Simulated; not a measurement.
System: Mg₂PN₃, space group Cmc2_1, 12 atoms in the cell.

```xyz
12
Lattice="4.8444 2.7972 0.0000 4.8444 -2.7972 0.0000 0.0000 0.0000 -4.7089" Properties=species:S:1:pos:R:3 pbc="T T T"
P     4.8444   -0.7497    0.0000
P     4.8444    0.7497   -2.3545
Mg    6.4625    1.7846   -0.2920
Mg    3.2264   -1.7846   -2.6464
Mg    3.2264    1.7846   -0.2920
Mg    6.4625   -1.7846   -2.6464
N     4.8444   -0.9846   -2.9007
N     4.8444    0.9846   -0.5462
N     6.2977    1.4154   -2.7971
N     3.3911   -1.4154   -0.4426
N     3.3911    1.4154   -2.7971
N     6.2977   -1.4154   -0.4426
```

Computed with an electronic-structure code: DFT with r2SCAN, PAW plane waves, no spin polarisation, 5×5×6 k mesh, 500 eV cutoff.

What Bader charges does it give?

The Bader charges are P +3.20 e, Mg +1.71 e and N from −2.26 to −2.09 e. Summed over the cell, Mg gives up most (6.8 e) and N takes most (13.2 e).

The atoms aren't at rest in this cell (largest force 6.8 eV/Å), so the relaxed material can differ. The cell is at 8 GPa in this functional.

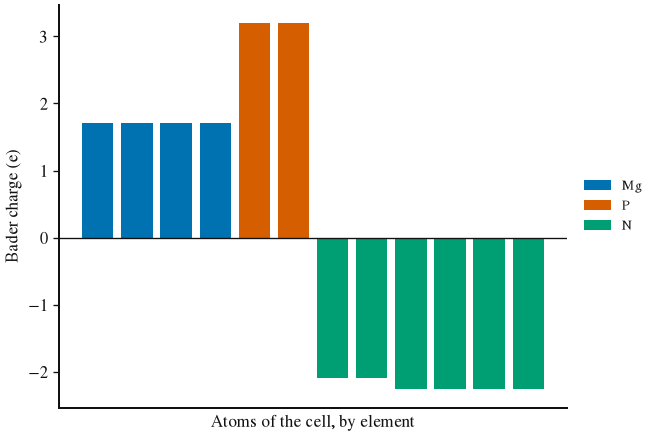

Bader charges of the atoms (positive: electrons lost).

Cost: the run behind this (12 atoms in its input) took 3.4 min of wall time on one thread (processor not recorded). The program was a development build.
